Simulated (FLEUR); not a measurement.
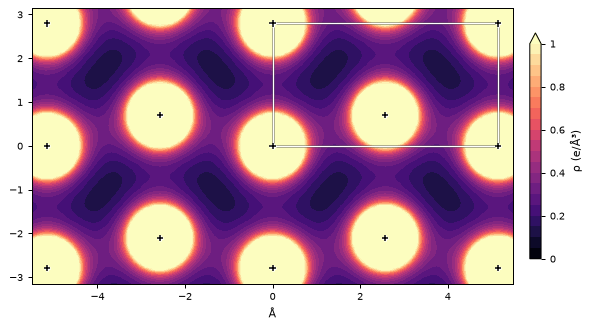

The total electron density on a plane through atoms (crosses mark nuclei in the plane).

Method: Kohn-Sham DFT of a periodic cell, PW91, all-electron in FLEUR.

Candidates:
A. Ge, a = 5.15 Å, b = 5.15 Å, c = 2.79 Å, α = 90.00°, β = 90.00°, γ = 90.00°. Space group I4₁/amd; a cell that goes back to a database of computed crystals (as listed there, or changed since), not necessarily the ambient phase.
B. HfS₂, a = 3.64 Å, b = 3.64 Å, c = 6.06 Å, α = 90.00°, β = 90.00°, γ = 120.00°. Space group P-3m1; a cell that goes back to a database of computed crystals (as listed there, or changed since), not necessarily the ambient phase.

Which system is this?

Answer. Candidate A: Ge on the (100) plane of the conventional cell, which holds Ge. Ge–Ge (2.67 Å): ρ is about 0.34 e/Å³ halfway. Ge–Ge (2.79 Å): ρ is about 0.26 e/Å³ halfway.

Of two timed runs behind this (PW91 band structure; inputs of 2 to 3 atoms), the shorter needed 28 s of wall time and the longer 1.9 min, on one thread of Intel Xeon 6975P-C (Granite Rapids). The hosts were shared with other jobs, which can slow a run.
